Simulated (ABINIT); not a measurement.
## Optical-spectrum calculation, with input and output: WS2 (part 2 of 2)

WS2 (R3m, 3 atoms in the cell); Kohn-Sham DFT of a periodic cell, PBEsol, PseudoDojo NC SR PBEsol v0.4.1 standard, no spin polarisation (ABINIT 10.8.3); cutoff 843.55 eV, 12×12×12 k-mesh, fixed occupations. The structure derives from an entry of the Crystallography Open Database.

Geometry of the input (Å; fractional positions):
```
1.5790  0.9116  6.1633
-1.5790  0.9116  6.1633
0.0000  -1.8233  6.1633
W  0.0000  0.0000  0.0000
S  0.5810  0.5810  0.5810
S  0.7503  0.7503  0.7503
```

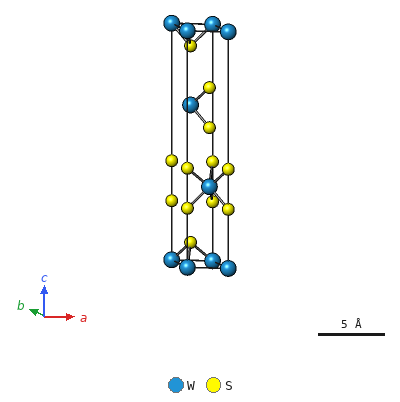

*The structure (ball-and-stick view of the cell 3 times as large as that of the calculation, set on its symmetry axes, seen slightly off an axis).*

**Output, continued**
```
     iter   Etot(hartree)      deltaE(h)  residm     vres2
 ETOT  1  -97.823866603947    -9.782E+01 9.151E-02 5.872E+02
 ETOT  2  -97.769290163823     5.458E-02 4.161E-02 7.910E+03
 ETOT  3  -97.954793645839    -1.855E-01 1.778E-03 2.919E+02
 ETOT  4  -97.963772703105    -8.979E-03 2.298E-04 3.402E+01
 ETOT  5  -97.964367391013    -5.947E-04 2.349E-05 2.998E+00
 ETOT  6  -97.964423518288    -5.613E-05 2.283E-06 1.447E-01
 ETOT  7  -97.964427084794    -3.567E-06 4.255E-07 1.866E-02
 ETOT  8  -97.964427485804    -4.010E-07 6.144E-08 1.133E-04
 ETOT  9  -97.964427497446    -1.164E-08 1.238E-08 9.872E-06
 ETOT 10  -97.964427498503    -1.056E-09 3.180E-09 3.237E-06
 ETOT 11  -97.964427498808    -3.055E-10 6.430E-10 2.777E-07
 ETOT 12  -97.964427498835    -2.652E-11 1.820E-10 1.064E-08
 ETOT 13  -97.964427498840    -5.201E-12 3.624E-11 1.333E-09
 ETOT 14  -97.964427498842    -2.714E-12 9.992E-12 7.284E-10
 ETOT 15  -97.964427498842     5.969E-13 2.018E-12 1.065E-11
 ETOT 16  -97.964427498842     0.000E+00 5.578E-13 2.511E-12
 ETOT 17  -97.964427498841     8.527E-13 1.124E-13 3.855E-13

 At SCF step   17       vres2   =  3.86E-13 < tolvrs=  1.00E-12 =>converged.

 Cartesian components of stress tensor (hartree/bohr^3)
  sigma(1 1)=  3.41976620E-05  sigma(3 2)= -3.17323415E-14
  sigma(2 2)=  3.41976618E-05  sigma(3 1)=  0.00000000E+00
  sigma(3 3)= -7.19911442E-07  sigma(2 1)=  0.00000000E+00

--- !ResultsGS
iteration_state: {dtset: 1, }
comment   : Summary of ground state results
lattice_vectors:
- [  2.9838776,   1.7227425,  11.6470120, ]
- [ -2.9838776,   1.7227425,  11.6470120, ]
- [  0.0000000,  -3.4454850,  11.6470120, ]
lattice_lengths: [  12.14596,   12.14596,   12.14596, ]
lattice_angles: [ 28.443,  28.443,  28.443, ] # degrees, (23, 13, 12)
lattice_volume:   3.5922549E+02
convergence: {deltae:  8.527E-13, res2:  3.855E-13, residm:  1.124E-13, diffor: null, }
etotal    :  -9.79644275E+01
entropy   :   0.00000000E+00
fermie    :   3.47683006E-01
cartesian_stress_tensor: # hartree/bohr^3
- [  3.41976620E-05,   0.00000000E+00,   0.00000000E+00, ]
- [  0.00000000E+00,   3.41976618E-05,  -3.17323415E-14, ]
- [  0.00000000E+00,  -3.17323415E-14,  -7.19911442E-07, ]
pressure_GPa:  -6.6369E-01
xred      :
- [  0.0000E+00,   0.0000E+00,   0.0000E+00,  W]
- [  5.8100E-01,   5.8100E-01,   5.8100E-01,  S]
- [  7.5030E-01,   7.5030E-01,   7.5030E-01,  S]
cartesian_forces: # hartree/bohr
- [  3.38260231E-19,   1.96683875E-19,  -1.16503151E-02, ]
- [  1.69960558E-18,   7.05111943E-20,   7.06990569E-03, ]
- [ -2.03786581E-18,  -2.67195069E-19,   4.58040939E-03, ]
force_length_stats: {min:   4.58040939E-03, max:   1.16503151E-02, mean:   7.76687672E-03, }
...

 Integrated electronic density in atomic spheres:
 ------------------------------------------------
 Atom  Sphere_radius  Integrated_density
    1        2.00000         10.15694689
    2        2.00000          3.94085190
    3        2.00000          3.95818667
================================================================================

 ----iterations are completed or convergence reached----

 Mean square residual over all n,k,spin=   98.381E-18; max=  11.238E-14
 reduced coordinates (array xred) for    3 atoms
       0.000000000000      0.000000000000      0.000000000000
       0.581000000000      0.581000000000      0.581000000000
       0.750300000000      0.750300000000      0.750300000000
 rms dE/dt=  9.6676E-02; max dE/dt=  1.3569E-01; dE/dt below (all hartree)
    1       0.135691317289      0.135691317289      0.135691317289
    2      -0.082343319102     -0.082343319102     -0.082343319102
    3      -0.053348125710     -0.053348125710     -0.053348125710

 cartesian coordinates (angstrom) at end:
    1      0.00000000000000     0.00000000000000     0.00000000000000
    2     -0.00000000000000     0.00000000005810    10.74268999994190
    3      0.00000000000000     0.00000000007503    13.87304699992497

 cartesian forces (hartree/bohr) at end:
    1      0.00000000000000     0.00000000000000    -0.01165031507939
    2      0.00000000000000     0.00000000000000     0.00706990569207
    3     -0.00000000000000    -0.00000000000000     0.00458040938732
 frms,max,avg= 4.7922803E-03 1.1650315E-02   0.000E+00  0.000E+00  3.650E-09 h/b

 cartesian forces (eV/Angstrom) at end:
    1      0.00000000000000     0.00000000000000    -0.59908328853893
    2      0.00000000000000     0.00000000000000     0.36354916779547
    3     -0.00000000000000    -0.00000000000000     0.23553412074345
 frms,max,avg= 2.4642896E-01 5.9908329E-01   0.000E+00  0.000E+00  1.877E-07 e/A
 length scales=  1.889726125908  1.889726125908  1.889726125908 bohr
              =  1.000000000000  1.000000000000  1.000000000000 angstroms
 Fermi (or HOMO) energy (hartree) =   0.34768   Average Vxc (hartree)=  -0.41674
 Eigenvalues (hartree) for nkpt= 189  k points:
 kpt#   1, nband= 13, wtk=  0.00058, kpt=  0.0000  0.0000  0.0000 (reduced coord)
  -2.39488   -1.08166   -1.07476   -1.07476   -0.22834   -0.15427    0.06452    0.21707
   0.21707    0.26325    0.26325    0.29009    0.30236
 prteigrs : prtvol=0 or 1, do not print more k-points.

--- !EnergyTerms
iteration_state     : {dtset: 1, }
comment             : Components of total free energy in Hartree
kinetic             :  2.81105577922122E+01
hartree             :  2.57509947222439E+01
xc                  : -2.28160588333362E+01
Ewald energy        : -5.99631140346701E+01
psp_core            :  2.09537632828729E+00
local_psp           : -8.68273586145772E+01
non_local_psp       :  1.56851751409991E+01
total_energy        : -9.79644274988410E+01
total_energy_eV     : -2.66574787503737E+03
band_energy         : -9.06004597719155E+00
...

 Cartesian components of stress tensor (hartree/bohr^3)
  sigma(1 1)=  3.41976620E-05  sigma(3 2)= -3.17323415E-14
  sigma(2 2)=  3.41976618E-05  sigma(3 1)=  0.00000000E+00
  sigma(3 3)= -7.19911442E-07  sigma(2 1)=  0.00000000E+00

-Cartesian components of stress tensor (GPa)         [Pressure= -6.6369E-01 GPa]
- sigma(1 1)=  1.00612995E+00  sigma(3 2)= -9.33597720E-10
- sigma(2 2)=  1.00612995E+00  sigma(3 1)=  0.00000000E+00
- sigma(3 3)= -2.11805259E-02  sigma(2 1)=  0.00000000E+00

================================================================================
== DATASET  2 ==================================================================

--- !DatasetInfo
iteration_state: {dtset: 2, }
dimensions: {natom: 3, nkpt: 189, mband: 23, nsppol: 1, nspinor: 1, nspden: 1, mpw: 2988, }
cutoff_energies: {ecut:  31.0, pawecutdg:  -1.0, }
electrons: {nelect:   2.60000000E+01, charge:   0.00000000E+00, occopt:   1.00000000E+00, tsmear:   1.00000000E-02, }
meta: {optdriver: 0, ionmov: 0, optcell: 0, iscf: -2, paral_kgb: 0, }
...

 mkfilename : getden/=0, take file _DEN from output of DATASET   1.

 Real(R)+Recip(G) space primitive vectors, cartesian coordinates (Bohr,Bohr^-1):
 R(1)=  2.9838776  1.7227425 11.6470120  G(1)=  0.1675672  0.0967450  0.0286196
 R(2)= -2.9838776  1.7227425 11.6470120  G(2)= -0.1675672  0.0967450  0.0286196
 R(3)=  0.0000000 -3.4454850 11.6470120  G(3)=  0.0000000 -0.1934899  0.0286196
 Unit cell volume ucvol=  3.5922549E+02 bohr^3
 Angles (23,13,12)=  2.84426739E+01  2.84426739E+01  2.84426739E+01 degrees

 getcut: wavevector=  0.0000  0.0000  0.0000  ngfft=  64  64  64
         ecut(hartree)=     31.000   => boxcut(ratio)=   2.10245
--------------------------------------------------------------------------------

================================================================================
 Non-SCF case, kpt    1 (  0.00000  0.00000  0.00000), residuals and eigenvalues=
  6.51E-13  9.70E-13  7.78E-13  4.13E-13  4.28E-13  3.92E-13  7.82E-13  8.53E-13
  5.99E-13  7.17E-13  2.30E-13  8.63E-13  2.59E-13  7.16E-13  8.37E-13  5.39E-13
  4.66E-13  7.90E-13  4.65E-13  1.76E-11  1.24E-09  1.02E-07  8.19E-06
 -2.3949E+00 -1.0817E+00 -1.0748E+00 -1.0748E+00 -2.2834E-01 -1.5427E-01
  6.4519E-02  2.1707E-01  2.1707E-01  2.6325E-01  2.6325E-01  2.9009E-01
  3.0236E-01  4.2758E-01  4.2758E-01  4.4090E-01  4.4090E-01  5.1707E-01
  6.2932E-01  6.5463E-01  7.0967E-01  7.0967E-01  7.8045E-01
 prteigrs : prtvol=0 or 1, do not print more k-points.

--- !ResultsGS
iteration_state: {dtset: 2, }
comment   : Summary of ground state results
lattice_vectors:
- [  2.9838776,   1.7227425,  11.6470120, ]
- [ -2.9838776,   1.7227425,  11.6470120, ]
- [  0.0000000,  -3.4454850,  11.6470120, ]
lattice_lengths: [  12.14596,   12.14596,   12.14596, ]
lattice_angles: [ 28.443,  28.443,  28.443, ] # degrees, (23, 13, 12)
lattice_volume:   3.5922549E+02
convergence: {deltae:  0.000E+00, res2:  0.000E+00, residm:  9.995E-13, diffor:  0.000E+00, }
etotal    :  -9.79644275E+01
entropy   :   0.00000000E+00
fermie    :   3.47683006E-01
cartesian_stress_tensor: null
pressure_GPa: null
xred      :
- [  0.0000E+00,   0.0000E+00,   0.0000E+00,  W]
- [  5.8100E-01,   5.8100E-01,   5.8100E-01,  S]
- [  7.5030E-01,   7.5030E-01,   7.5030E-01,  S]
cartesian_forces: null
force_length_stats: {min: null, max: null, mean: null, }
...

 Integrated electronic density in atomic spheres:
 ------------------------------------------------
 Atom  Sphere_radius  Integrated_density
    1        2.00000         10.15694689
    2        2.00000          3.94085190
    3        2.00000          3.95818667
================================================================================

 ----iterations are completed or convergence reached----

 Mean square residual over all n,k,spin=   53.087E-14; max=  99.947E-14
 reduced coordinates (array xred) for    3 atoms
       0.000000000000      0.000000000000      0.000000000000
       0.581000000000      0.581000000000      0.581000000000
       0.750300000000      0.750300000000      0.750300000000

 cartesian coordinates (angstrom) at end:
    1      0.00000000000000     0.00000000000000     0.00000000000000
    2     -0.00000000000000     0.00000000005810    10.74268999994190
    3      0.00000000000000     0.00000000007503    13.87304699992497
 length scales=  1.889726125908  1.889726125908  1.889726125908 bohr
              =  1.000000000000  1.000000000000  1.000000000000 angstroms
 Eigenvalues (hartree) for nkpt= 189  k points:
 kpt#   1, nband= 23, wtk=  0.00058, kpt=  0.0000  0.0000  0.0000 (reduced coord)
  -2.39488   -1.08166   -1.07476   -1.07476   -0.22834   -0.15427    0.06452    0.21707
   0.21707    0.26325    0.26325    0.29009    0.30236    0.42758    0.42758    0.44090
   0.44090    0.51707    0.62932    0.65463    0.70967    0.70967    0.78045
 prteigrs : prtvol=0 or 1, do not print more k-points.

================================================================================
== DATASET  3 ==================================================================

--- !DatasetInfo
iteration_state: {dtset: 3, }
dimensions: {natom: 3, nkpt: 189, mband: 19, nsppol: 1, nspinor: 1, nspden: 1, mpw: 2988, }
cutoff_energies: {ecut:  31.0, pawecutdg:  -1.0, }
electrons: {nelect:   2.60000000E+01, charge:   0.00000000E+00, occopt:   1.00000000E+00, tsmear:   1.00000000E-02, }
meta: {optdriver: 8, wfk_task: 7, }
...

 mkfilename : getwfk/=0, take file _WFK from output of DATASET   2.

--------------------------------------------------------------------------------

 Computation of velocity matrix elements (DDK)

 Parameters extracted from the Abinit header:
    ecut:     31.0
    nkpt:    1728
    mband:   23
    nsppol:  1
    nspinor: 1
    useylm:  0
    inclvkb: 2
    bmin: 1, bmax: 23
    Computing diagonal and off-diagonal matrix elements
    Between band index bmin: 1, bmax: 23

== END DATASET(S) ==============================================================
================================================================================

 -outvars: echo values of variables after computation  --------
            acell      1.8897261259E+00  1.8897261259E+00  1.8897261259E+00 Bohr
           etotal1    -9.7964427499E+01
           etotal3     0.0000000000E+00
            fcart1     3.3826023110E-19  1.9668387476E-19 -1.1650315079E-02
                       1.6996055788E-18  7.0511194272E-20  7.0699056921E-03
                      -2.0378658099E-18 -2.6719506903E-19  4.5804093873E-03
            fcart3     0.0000000000E+00  0.0000000000E+00  0.0000000000E+00
                       0.0000000000E+00  0.0000000000E+00  0.0000000000E+00
                       0.0000000000E+00  0.0000000000E+00  0.0000000000E+00
            rprim      1.5790000000E+00  9.1163607510E-01  6.1633333333E+00
                      -1.5790000000E+00  9.1163607510E-01  6.1633333333E+00
                       0.0000000000E+00 -1.8232721501E+00  6.1633333333E+00
           strten1     3.4197661988E-05  3.4197661778E-05 -7.1991144165E-07
                      -3.1732341523E-14  0.0000000000E+00  0.0000000000E+00
           strten3     0.0000000000E+00  0.0000000000E+00  0.0000000000E+00
                       0.0000000000E+00  0.0000000000E+00  0.0000000000E+00
           xangst      0.0000000000E+00  0.0000000000E+00  0.0000000000E+00
                      -5.5134224817E-17  5.8099958856E-11  1.0742690000E+01
                       2.5393573261E-16  7.5029893182E-11  1.3873047000E+01
             xred      0.0000000000E+00  0.0000000000E+00  0.0000000000E+00
                       5.8100000000E-01  5.8100000000E-01  5.8100000000E-01
                       7.5030000000E-01  7.5030000000E-01  7.5030000000E-01
 Calculation completed.
```

**Results in brief**

- outcome: converged
- space group (tolerance 0.01 Å): R3m (160)
- electrons treated: 26
- free energy: −2665.7479 eV
- Fermi energy of the self-consistent step: 9.461 eV
- pressure: −0.66 GPa
- largest force (length of the vector): 0.599 eV/Å
- hardware: 1 thread of Intel Xeon @ 2.50GHz (Skylake/Cascade Lake), 32 GiB of memory available, shared host

**Notes**

Points of doubt noted for this run: cutoff too low for stress. Spin–orbit coupling is left out, which matters for W.
